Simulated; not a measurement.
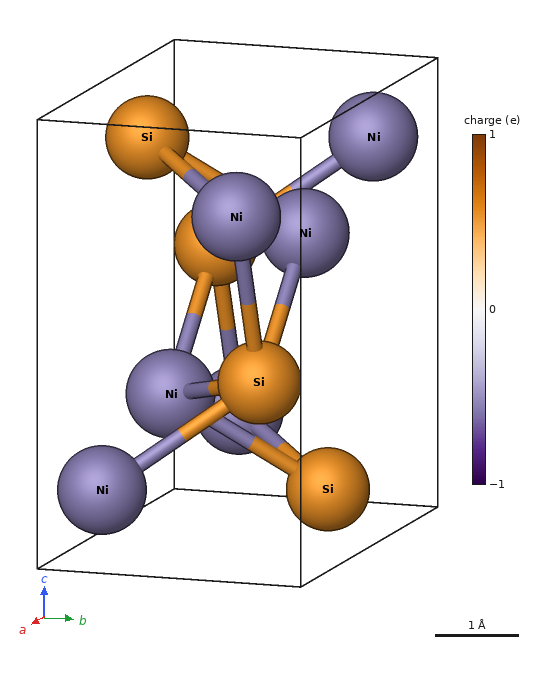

Structure drawing (ball-and-stick), viewed slightly off an axis. The frame is the simulation cell; atoms at its boundary are shown with their periodic copies. The atoms of this SiNi cell are coloured by their Bader charge.

Computed with an electronic-structure code, DFT PBEsol, scalar-relativistic, plane waves, PAW. Settings: 420 eV cutoff, an 8×10×6 grid in reciprocal space, Gaussian smearing of 0.1 eV, no spin polarisation (a spin-restricted run, not always the ground state).

> Which atoms are positive and which negative?

Most positive: Si; most negative: Ni. Charges: about Si +0.6 e; Ni -0.6 e.

It derives from a measured structure from the Crystallography Open Database. Earlier steps of the study, as a rule a relaxation of our own, may have changed the cell and positions, so they can lie some per cent off the listed ones. It was the input of a calculation with the program.

A run of the PBEsol single point behind this (8 atoms in its input) took 2.3 min on 2 threads of Arm Neoverse V1, with a peak memory of 1.1 GiB. The host was shared, so the time is rough. The program was a development build.
